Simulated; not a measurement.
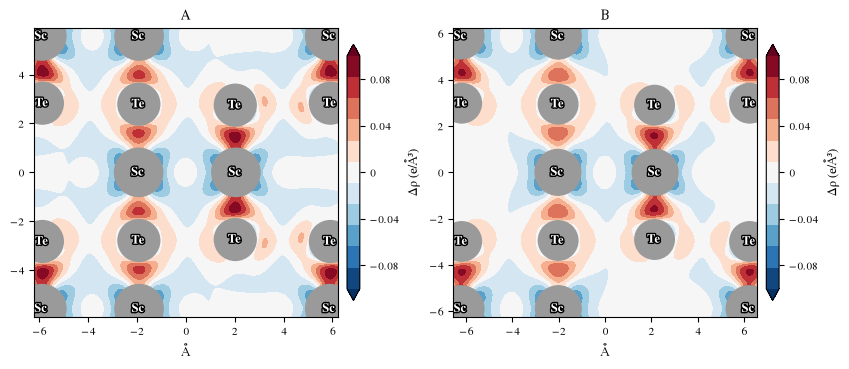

Sc2Te3: deformation density on the (101) plane of the conventional cell at two volumes, with the same fractional coordinates and one colour scale. Grey discs cover the cores.

Space group C2/c. The cell comes from a database of computed structures, not from a measurement.

Computed with an electronic-structure code, DFT r2SCAN, scalar-relativistic, plane waves, PAW.

**How do the two volumes compare, and how does the bonding charge respond?**

B is the larger cell: A has 85 % of the volume of B.
- From B to A, Sc–Te goes from 2.90 to 2.75 Å, and Δρ at its midpoint from +0.08 to +0.09 e/Å³.
- The pressure is 0 GPa in B and 12 GPa in A.
- Bader charges in B: Sc +1.69 and Te −1.13 e; in A: Sc +1.61 and Te −1.07 e.
- The rearranged charge is 0.23 e an atom in B and 0.22 e in A.
- The scaled cell isn't relaxed: forces reach 1.2 eV/Å.

Run times: 2.8 min (base cell) and 2.4 min (scaled cell), on 2 threads of Arm Neoverse N1, with other jobs on the host.
